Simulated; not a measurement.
# Run report: Al2Ga3As5, geometry relaxation (part 3 of 3)

Continued. System: Al2Ga3As5 (interface cell, 10 atoms in the cell). Method: DFT LDA, scalar-relativistic, plane waves, PAW, no spin polarisation; cutoff 420 eV, 9×9×2 k-mesh, Gaussian smearing of 0.05 eV. The structure derives from a Materials Project entry. It belongs to a series of runs on one base structure; here: film shifted by (0.5, 0.5) in the plane.

Geometry of the input (Å; fractional positions):
```
3.9622  0.0000  0.0000
-1.9811  3.4314  0.0000
0.0000  0.0000  14.2087
As 1.0000  1.0000  0.0352
Ga 0.3333  0.6667  0.0921
As 1.3333  1.6667  0.2629
Ga 0.6667  1.3333  0.3198
As 1.6667  2.3333  0.4906
Ga 1.0000  2.0000  0.5475
Al 1.5000  2.5000  0.6531
As 1.8333  3.1667  0.7109
Al 1.8333  3.1667  0.8823
As 2.1667  3.8333  0.9402
```

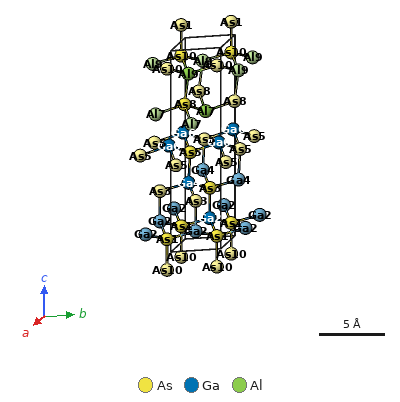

The geometry at step 19 of the log (ball-and-stick view of the cell of the calculation, seen slightly off an axis; neighbours outside the cell are drawn fainter; atoms are numbered from 1 in the order of the input).

**Trajectory as extended XYZ, continued**
```
10
Lattice="3.9622 0.0000 0.0000 -1.9811 3.4314 0.0000 0.0000 0.0000 16.1414" Properties=species:S:1:pos:R:3:forces:R:3 step=6 energy=-36016.91399 pressure_GPa=-0.52
As    2.2213    3.2927    1.1165    0.2060  -0.1189  -0.1040
Ga    0.2413    2.1483    1.9414   -0.0633   0.0366  -0.0489
As    2.2952    5.5376    4.3396   -0.0193   0.0111   0.0900
Ga    0.3123    4.3949    5.1882    0.0082  -0.0047  -0.2208
As    2.1530    7.9072    7.5786    0.0496  -0.0287  -0.0433
Ga    0.1663    6.7667    8.4934   -0.0869   0.0502   0.2250
Al    0.7610    8.7110   10.6373    0.0015  -0.0008  -0.0351
As    0.7281   11.0175   11.5798    0.0241  -0.0139  -0.0224
Al    0.5151   11.1405   13.9747    0.0182  -0.0105  -0.0465
As    0.5120   13.4298   14.7997   -0.1380   0.0797   0.2060
10
Lattice="3.9622 0.0000 0.0000 -1.9811 3.4314 0.0000 0.0000 0.0000 16.1113" Properties=species:S:1:pos:R:3:forces:R:3 step=8 energy=-36016.94500 pressure_GPa=-0.45
As    2.3377    3.2255    1.1227    0.0125  -0.0072  -0.0584
Ga    0.3494    2.0858    1.9301    0.0090  -0.0052   0.0228
As    2.3112    5.5283    4.3286   -0.0148   0.0086  -0.0014
Ga    0.3262    4.3868    5.1540   -0.0004   0.0002   0.0417
As    2.1205    7.9260    7.5595   -0.0014   0.0008   0.0007
Ga    0.1205    6.7931    8.5151    0.0020  -0.0012  -0.0105
Al    0.7678    8.7071   10.6057   -0.0165   0.0096   0.0018
As    0.7312   11.0157   11.5562    0.0407  -0.0235   0.0434
Al    0.4227   11.1938   13.9437   -0.0045   0.0026  -0.0385
As    0.4182   13.4840   14.7854   -0.0267   0.0154  -0.0017
10
Lattice="3.9622 0.0000 0.0000 -1.9811 3.4314 0.0000 0.0000 0.0000 16.1066" Properties=species:S:1:pos:R:3:forces:R:3 step=9 energy=-36016.94787 pressure_GPa=-0.45
As    2.3548    3.2156    1.1138   -0.0062   0.0036  -0.0158
Ga    0.3666    2.0759    1.9276    0.0077  -0.0045   0.0116
As    2.3012    5.5341    4.3287   -0.0046   0.0027  -0.0066
Ga    0.3163    4.3925    5.1577   -0.0008   0.0004   0.0129
As    2.1155    7.9289    7.5634    0.0046  -0.0027  -0.0049
Ga    0.1152    6.7961    8.5167    0.0065  -0.0039  -0.0006
Al    0.8044    8.6859   10.6081   -0.0101   0.0060  -0.0230
As    0.7690   10.9940   11.5576    0.0117  -0.0068   0.0430
Al    0.3836   11.2164   13.9319   -0.0015   0.0009  -0.0342
As    0.3789   13.5067   14.7721   -0.0073   0.0042   0.0176
10
Lattice="3.9622 0.0000 0.0000 -1.9811 3.4314 0.0000 0.0000 0.0000 16.0973" Properties=species:S:1:pos:R:3:forces:R:3 step=11 energy=-36016.94848 pressure_GPa=-0.46
As    2.3526    3.2168    1.1109    0.0008  -0.0004   0.0004
Ga    0.3659    2.0763    1.9262   -0.0008   0.0004  -0.0005
As    2.2967    5.5366    4.3267    0.0006  -0.0003   0.0011
Ga    0.3123    4.3947    5.1560   -0.0011   0.0006   0.0001
As    2.1336    7.9183    7.5617    0.0020  -0.0012  -0.0019
Ga    0.1342    6.7851    8.5149   -0.0020   0.0009  -0.0009
Al    0.8175    8.6785   10.5994    0.0022  -0.0009   0.0007
As    0.7832   10.9859   11.5555   -0.0020   0.0011   0.0026
Al    0.3571   11.2318   13.9184    0.0003  -0.0001  -0.0037
As    0.3523   13.5221   14.7620   -0.0001   0.0000   0.0022
10
Lattice="3.9622 0.0000 0.0000 -1.9811 3.4314 0.0000 0.0000 0.0000 16.0988" Properties=species:S:1:pos:R:3:forces:R:3 step=13 energy=-36016.94848 pressure_GPa=-0.46
As    2.3526    3.2168    1.1112    0.0001   0.0000  -0.0002
Ga    0.3658    2.0763    1.9265   -0.0002   0.0000  -0.0002
As    2.2962    5.5367    4.3271    0.0002  -0.0001   0.0001
Ga    0.3117    4.3949    5.1563   -0.0003   0.0000   0.0001
As    2.1336    7.9181    7.5619    0.0002  -0.0001  -0.0003
Ga    0.1340    6.7850    8.5152   -0.0005  -0.0004   0.0003
Al    0.8184    8.6783   10.6006    0.0004   0.0005  -0.0001
As    0.7838   10.9858   11.5570   -0.0001   0.0000   0.0002
Al    0.3572   11.2319   13.9196    0.0001   0.0001   0.0004
As    0.3523   13.5223   14.7638    0.0000  -0.0001  -0.0002
10
Lattice="3.9622 0.0000 0.0000 -1.9811 3.4314 0.0000 0.0000 0.0000 16.0986" Properties=species:S:1:pos:R:3:forces:R:3 step=14 energy=-36016.94848 pressure_GPa=-0.46
As    2.3525    3.2168    1.1111    0.0001   0.0001   0.0001
Ga    0.3657    2.0764    1.9265   -0.0001  -0.0001   0.0001
As    2.2961    5.5367    4.3270    0.0001   0.0000   0.0001
Ga    0.3116    4.3948    5.1562   -0.0001  -0.0001  -0.0001
As    2.1335    7.9180    7.5618    0.0000   0.0000  -0.0002
Ga    0.1339    6.7849    8.5152   -0.0004  -0.0007   0.0000
Al    0.8185    8.6784   10.6005    0.0005   0.0008   0.0000
As    0.7839   10.9859   11.5569   -0.0001  -0.0001   0.0000
Al    0.3574   11.2319   13.9195    0.0001   0.0001  -0.0001
As    0.3525   13.5223   14.7636   -0.0001  -0.0001   0.0000
10
Lattice="3.9622 0.0000 0.0000 -1.9811 3.4314 0.0000 0.0000 0.0000 16.0962" Properties=species:S:1:pos:R:3:forces:R:3 step=16 energy=-36016.94851 pressure_GPa=-0.45
As    2.3511    3.2168    1.1101    0.0001   0.0014   0.0061
Ga    0.3638    2.0762    1.9253    0.0014  -0.0020   0.0033
As    2.2939    5.5341    4.3260   -0.0025   0.0020  -0.0005
Ga    0.3089    4.3923    5.1555    0.0026  -0.0027  -0.0022
As    2.1313    7.9147    7.5609   -0.0042   0.0022   0.0019
Ga    0.1312    6.7819    8.5149    0.0002  -0.0093  -0.0039
Al    0.8213    8.6834   10.5987    0.0036   0.0090   0.0034
As    0.7862   10.9906   11.5556    0.0008  -0.0019  -0.0041
Al    0.3614   11.2330   13.9183    0.0003   0.0012  -0.0053
As    0.3564   13.5231   14.7610   -0.0023   0.0000   0.0013
10
Lattice="3.9622 0.0000 0.0000 -1.9811 3.4314 0.0000 0.0000 0.0000 16.0848" Properties=species:S:1:pos:R:3:forces:R:3 step=18 energy=-36016.94935 pressure_GPa=-0.38
As    2.3439    3.2162    1.1052    0.0000   0.0086   0.0343
Ga    0.3548    2.0755    1.9200    0.0082  -0.0119   0.0197
As    2.2825    5.5203    4.3215   -0.0143   0.0119  -0.0029
Ga    0.2954    4.3788    5.1521    0.0143  -0.0153  -0.0124
As    2.1199    7.8972    7.5567   -0.0255   0.0131   0.0095
Ga    0.1171    6.7659    8.5134    0.0030  -0.0524  -0.0250
Al    0.8357    8.7095   10.5906    0.0210   0.0504   0.0224
As    0.7984   11.0154   11.5495    0.0041  -0.0110  -0.0233
Al    0.3816   11.2393   13.9127    0.0021   0.0066  -0.0309
As    0.3761   13.5282   14.7483   -0.0128   0.0000   0.0084
10
Lattice="3.9622 0.0000 0.0000 -1.9811 3.4314 0.0000 0.0000 0.0000 16.0680" Properties=species:S:1:pos:R:3:forces:R:3 step=19 energy=-36016.95286 pressure_GPa=-0.26
As    2.3327    3.2155    1.0975    0.0016   0.0193   0.0794
Ga    0.3404    2.0744    1.9117    0.0162  -0.0275   0.0448
As    2.2645    5.4989    4.3144   -0.0308   0.0275  -0.0040
Ga    0.2738    4.3576    5.1469    0.0300  -0.0345  -0.0308
As    2.1014    7.8696    7.5503   -0.0565   0.0276   0.0278
Ga    0.0946    6.7405    8.5106    0.0059  -0.1140  -0.0675
Al    0.8583    8.7510   10.5796    0.0489   0.1115   0.0598
As    0.8177   11.0546   11.5411    0.0075  -0.0251  -0.0557
Al    0.4143   11.2486   13.9055    0.0082   0.0127  -0.0728
As    0.4078   13.5356   14.7296   -0.0309   0.0025   0.0190
10
Lattice="3.9622 0.0000 0.0000 -1.9811 3.4314 0.0000 0.0000 0.0000 16.0223" Properties=species:S:1:pos:R:3:forces:R:3 step=21 energy=-36017.00415 pressure_GPa=0.46
As    2.2837    3.2135    1.0679    0.0228   0.0755   0.1833
Ga    0.2771    2.0700    1.8810    0.0399  -0.0961   0.1554
As    2.1786    5.3976    4.2873   -0.0927   0.0935  -0.0147
Ga    0.1728    4.2565    5.1296    0.0742  -0.1024  -0.0842
As    1.9976    7.7401    7.5277   -0.1626   0.0755   0.1148
Ga   -0.0242    6.6196    8.4885    0.0574  -0.2705  -0.4090
Al    0.9605    8.9550   10.5711    0.0722   0.2434   0.3528
As    0.9071   11.2465   11.5280    0.0335  -0.0473  -0.1464
Al    0.5817   11.2845   13.9035    0.0733   0.0173  -0.2915
As    0.5704   13.5628   14.6771   -0.1180   0.0112   0.1396
10
Lattice="3.9622 0.0000 0.0000 -1.9811 3.4314 0.0000 0.0000 0.0000 16.1655" Properties=species:S:1:pos:R:3:forces:R:3 step=23 energy=-36017.19504 pressure_GPa=0.47
As    2.2916    3.2168    1.0924    0.0133   0.0533   0.0782
Ga    0.2736    2.0641    1.9177    0.0508  -0.0715   0.0735
As    2.1071    5.3328    4.3158   -0.0703   0.0613   0.0058
Ga    0.0958    4.1825    5.1619    0.0228  -0.0665  -0.0644
As    1.8431    7.6029    7.5559   -0.1317   0.0573  -0.0219
Ga   -0.1772    6.4668    8.4455   -0.0172  -0.3036  -0.0707
Al    1.0445    9.1850   10.7530    0.0662   0.1846   0.0198
As    0.9915   11.4552   11.6461    0.1172   0.0470   0.0977
Al    0.7308   11.2845   14.0387    0.0436   0.0295  -0.2353
As    0.7046   13.5555   14.8410   -0.0947   0.0087   0.1173
10
Lattice="3.9622 0.0000 0.0000 -1.9811 3.4314 0.0000 0.0000 0.0000 16.2717" Properties=species:S:1:pos:R:3:forces:R:3 step=24 energy=-36017.28532 pressure_GPa=0.28
As    2.3068    3.2196    1.1151   -0.0028  -0.0136   0.0303
Ga    0.2851    2.0568    1.9483    0.0425  -0.0090  -0.0044
As    2.0553    5.3073    4.3390   -0.0376  -0.0007  -0.0019
Ga    0.0424    4.1472    5.1810   -0.0135  -0.0138  -0.0061
As    1.7514    7.4773    7.5730   -0.0778  -0.0454  -0.1384
Ga   -0.2643    6.3182    8.4187   -0.0502  -0.1035   0.3417
Al    1.1532    9.3387   10.8821    0.0553   0.0130  -0.3530
As    1.1045   11.5948   11.7509    0.1107   0.1317   0.1421
Al    0.7558   11.3104   14.1208    0.0019   0.0295  -0.0189
As    0.7154   13.5758   14.9632   -0.0286   0.0119   0.0086
10
Lattice="3.9622 0.0000 0.0000 -1.9811 3.4314 0.0000 0.0000 0.0000 16.2700" Properties=species:S:1:pos:R:3:forces:R:3 step=26 energy=-36017.33462 pressure_GPa=0.24
As    2.3338    3.1850    1.1183    0.0065  -0.0036  -0.0093
Ga    0.3110    2.0168    1.9487   -0.0105  -0.0039   0.0041
As    1.9577    5.2444    4.3251   -0.0051   0.0021   0.0312
Ga   -0.0618    4.0787    5.1740    0.0035   0.0014  -0.0088
As    1.6471    7.3566    7.5579   -0.0099  -0.0028  -0.0107
Ga   -0.3618    6.1972    8.4185    0.0091   0.0027   0.0067
Al    1.3351    9.4673   10.8823   -0.0026   0.0018  -0.0011
As    1.2980   11.7343   11.7820    0.0024  -0.0050   0.0180
Al    0.7493   11.4045   14.1123    0.0029   0.0005  -0.0272
As    0.6969   13.6614   14.9645    0.0036   0.0067  -0.0032
10
Lattice="3.9622 0.0000 0.0000 -1.9811 3.4314 0.0000 0.0000 0.0000 16.2781" Properties=species:S:1:pos:R:3:forces:R:3 step=28 energy=-36017.33487 pressure_GPa=0.19
As    2.3278    3.1754    1.1162   -0.0010  -0.0010   0.0013
Ga    0.3028    2.0063    1.9511    0.0011   0.0000   0.0005
As    1.9554    5.2464    4.3318   -0.0005   0.0002  -0.0004
Ga   -0.0628    4.0812    5.1776    0.0002   0.0001  -0.0012
As    1.6469    7.3566    7.5614    0.0005  -0.0001   0.0010
Ga   -0.3605    6.1977    8.4232   -0.0005  -0.0003  -0.0006
Al    1.3411    9.4675   10.8875   -0.0001   0.0001   0.0005
As    1.3047   11.7342   11.7878    0.0004   0.0000  -0.0004
Al    0.7516   11.4119   14.1161   -0.0006   0.0003   0.0013
As    0.6985   13.6689   14.9709    0.0005   0.0007  -0.0019
10
Lattice="3.9622 0.0000 0.0000 -1.9811 3.4314 0.0000 0.0000 0.0000 16.2781" Properties=species:S:1:pos:R:3:forces:R:3 step=29 energy=-36017.37385 pressure_GPa=0.45
As    2.3278    3.1754    1.1162   -0.0006  -0.0007   0.0029
Ga    0.3028    2.0063    1.9511    0.0007  -0.0001  -0.0026
As    1.9554    5.2464    4.3318   -0.0002   0.0004   0.0027
Ga   -0.0628    4.0812    5.1776   -0.0001   0.0000  -0.0043
As    1.6469    7.3566    7.5614    0.0011   0.0002   0.0046
Ga   -0.3605    6.1977    8.4232   -0.0014  -0.0008   0.0009
Al    1.3411    9.4675   10.8875    0.0009   0.0006  -0.0014
As    1.3047   11.7342   11.7878   -0.0012  -0.0009  -0.0011
Al    0.7516   11.4119   14.1161    0.0008   0.0011   0.0012
As    0.6985   13.6689   14.9709   -0.0001   0.0003  -0.0029
10
Lattice="3.9622 0.0000 0.0000 -1.9811 3.4314 0.0000 0.0000 0.0000 16.3438" Properties=species:S:1:pos:R:3:forces:R:3 step=31 energy=-36017.37579 pressure_GPa=0.17
As    2.3307    3.1761    1.1196    0.0005   0.0005   0.0004
Ga    0.3047    2.0064    1.9613    0.0014   0.0003  -0.0024
As    1.9568    5.2471    4.3475   -0.0008  -0.0002   0.0013
Ga   -0.0625    4.0813    5.2000   -0.0007  -0.0003   0.0025
As    1.6445    7.3546    7.5895    0.0000  -0.0002  -0.0067
Ga   -0.3640    6.1949    8.4578    0.0012   0.0011   0.0007
Al    1.3345    9.4637   10.9288   -0.0017  -0.0010   0.0028
As    1.2972   11.7297   11.8349    0.0009   0.0001   0.0058
Al    0.7591   11.4181   14.1731   -0.0047  -0.0026   0.0024
As    0.7045   13.6742   15.0356    0.0039   0.0024  -0.0069
```

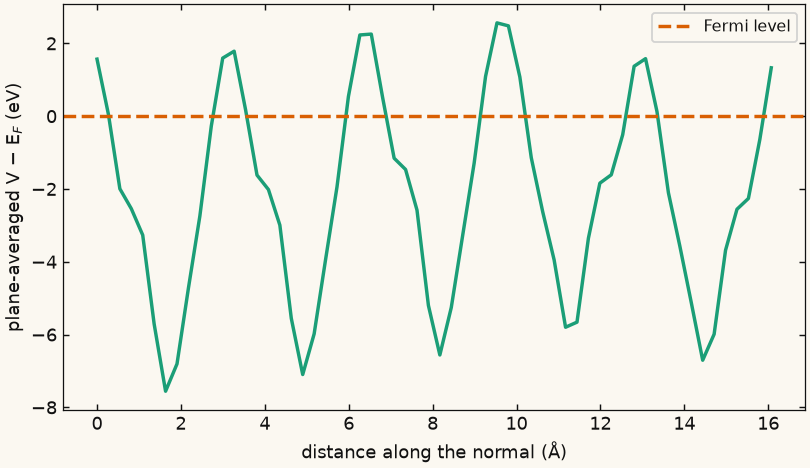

Plane average of the electrostatic potential energy of an electron across the cell, from the Fermi level.

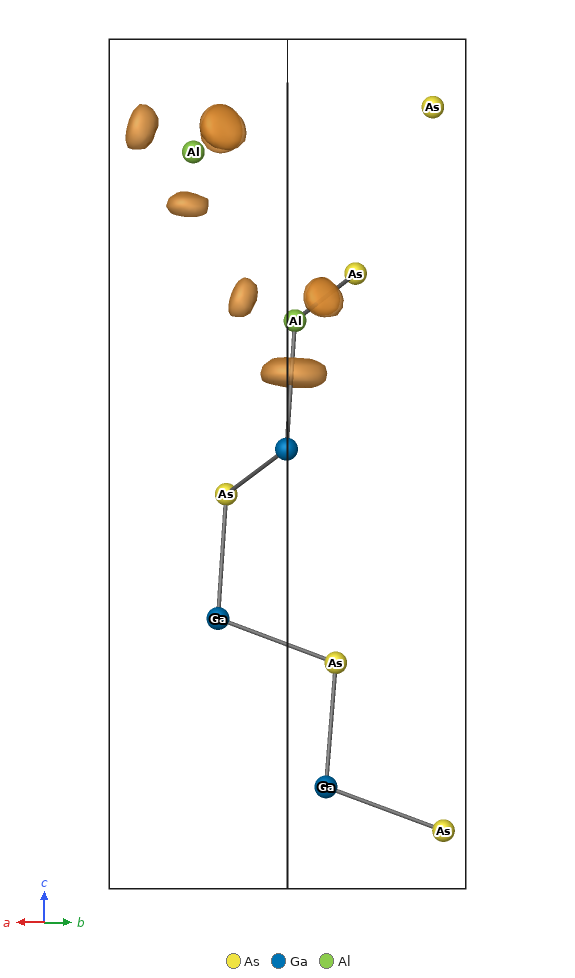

Isosurface of the electron localisation function at 0.85 (orange), seen along [110]. Core shells and regions of very low density are left out. Sticks mark near contacts. The outline is the calculation cell. Along the contacts the grid gives the following. Al–As (2.42 Å): the ELF peaks at about 0.90 between the atoms (localised, shared-pair bonding). Core electrons are frozen (PAW), so the fields are smoothed inside the atomic spheres.

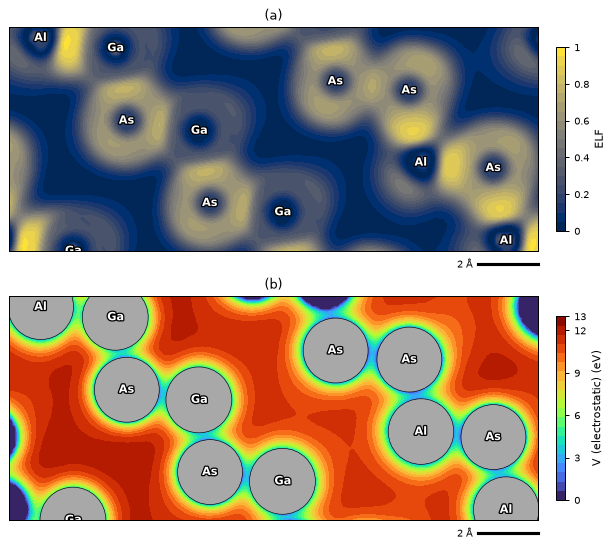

(a) ELF; (b) electrostatic potential (local pseudopotential plus Hartree) felt by an electron on the (111) plane of the calculation cell. Grey discs, where drawn, cover atomic cores. Atoms in the plane: As, Ga and Al. Ga–As (2.41 Å): the ELF peaks at about 0.75 between the atoms, which marks a covalent bond. Al–As (2.42 Å): the ELF peaks at about 0.90 between the atoms (a shared electron pair). As–As (2.46 Å): the ELF peaks at about 0.75 between the atoms, which marks a shared electron pair. Al–Ga (2.49 Å): the ELF is about 0.85 at the midpoint (no shared electron pair). Outside the cores the potential energy rises away from the atoms and is highest about 2.2 Å from the nearest atoms; outside the discs it spans about 12 eV, and its zero is arbitrary.

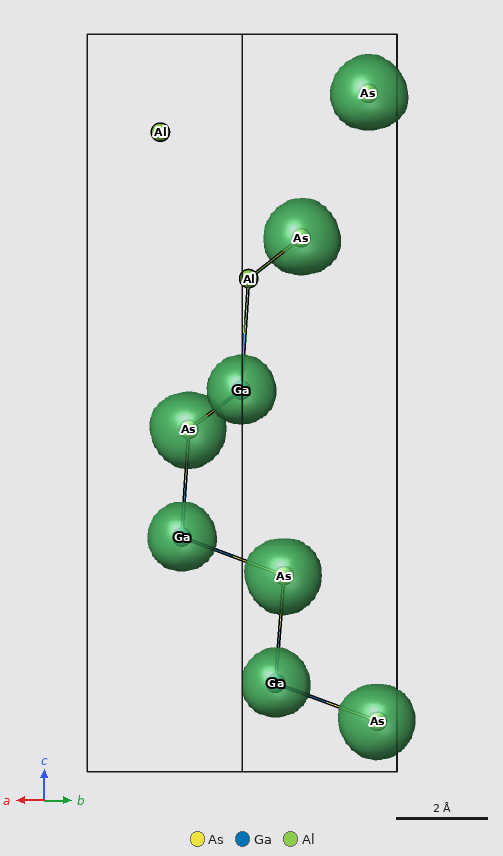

Isosurface of the valence charge density (pseudo) at 0.8 e/Å³ (green), seen along [110]. Sticks mark near contacts. The outline is the calculation cell. At this value the density breaks into separate islands; it holds about 70 % of the electrons treated as valence (semicore included). It is pinched off along the Ga–As (2.41 Å), Al–As (2.42 Å), As–As (2.46 Å) and Al–Ga (2.49 Å) contacts. On the grid the lowest density along these lines, outside the cores, is 0.49 e/Å³ (Ga–As, 2.41 Å), 0.37 e/Å³ (Al–As, 2.42 Å), 0.53 e/Å³ (As–As, 2.46 Å) and 0.33 e/Å³ (Al–Ga, 2.49 Å).

Time and hardware: the LDA cell relaxation behind this (10 atoms in its input) needed 16 min on 4 threads of Arm Neoverse V2, with a peak memory of 1.3 GiB. The command was `dft run input.yaml --threads 4 --pin off --max-ram 8192MiB --backend cpu --events-out ev --progress --plain --runs-dir out`. The host was shared, so the time is rough. The program was a development build.
